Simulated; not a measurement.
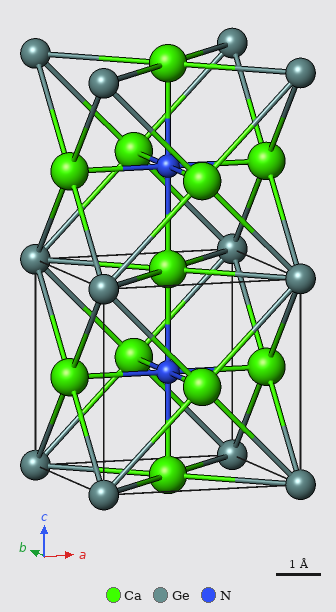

Reference structure: solid Ca3GeN (set up in Pm-3m). The picture is a ball-and-stick view of the cell of the calculation, repeated 1 × 1 × 2 with one cell outlined, seen slightly off an axis.

All numbers below come from an electronic-structure code, DFT r2SCAN, scalar-relativistic, plane waves, PAW. Settings: plane-wave cutoff 500 eV; k-point mesh 8 × 8 × 8; occupations gaussian; smearing width 0.1 eV; no spin polarisation.

Now this is done to it. Equal strain along all axes, −6.0 %, is applied. Symmetry leaves the atoms no freedom, so this is a single point.

Q: What does the calculation give for the changed structure?

A: It costs 162 meV per atom. The pressure goes from 0.0 to 16.4 GPa. All forces vanish by symmetry. Near-neighbour distances before and after: Ca–Ge 3.389 → 3.185 Å, Ca–N 2.396 → 2.252 Å. The space group stays Pm-3m (No. 221).

The changed structure in the same view:

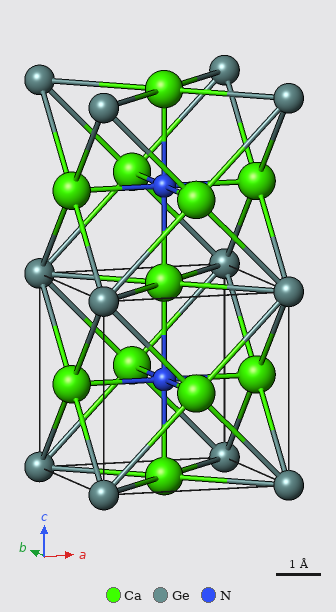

Cost: of two of the runs behind this (r2SCAN single point; inputs of 5 atoms), the shorter took 13 s of wall time and the longer 30 s, on one thread of Arm Neoverse N1 or Arm Neoverse V2. The hosts were shared, so the times are rough. The program was a development build.
